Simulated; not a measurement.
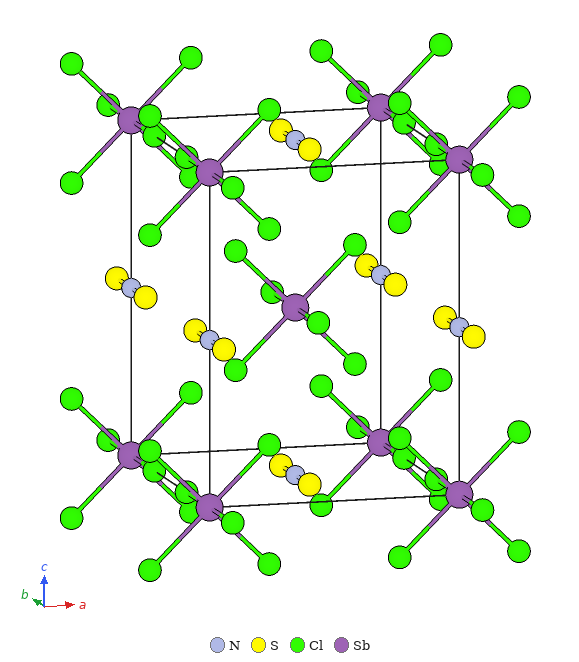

The figure gives a ball-and-stick picture of the atoms, viewed slightly off an axis. The conventional unit cell is outlined; an atom on or near a face, edge or corner is repeated at each equivalent position. Finite groups of bonded atoms are drawn whole.

Bond cut-offs: Cl–Sb up to 2.99 Å, N–S up to 2.04 Å (cut-off distances).

The composition is SbS₂NCl₆.

Q: What lies around N?

A: Each N has two S in a linear arrangement.

Q: Give the coordination environment of Sb.

A: Each Sb has six Cl in an octahedral arrangement.

Q: How far does the bonding extend?

A: The bonds build separate S2N and SbCl6 groups.

The model is a structure as deposited in the Crystallography Open Database, scaled to 100.9 % of the listed volume; its atoms and cell weren't optimised. It was run through an electronic-structure code as a DFT input.

At this level of theory the cell isn't at rest (compressed, at 4 GPa and force components up to 2.4 eV/Å), so its distances can differ from those at equilibrium, the more so the softer the solid.

Run time: the run behind this (10 atoms in its input) took 1.8 min on one thread (processor not recorded). The program was a development build.
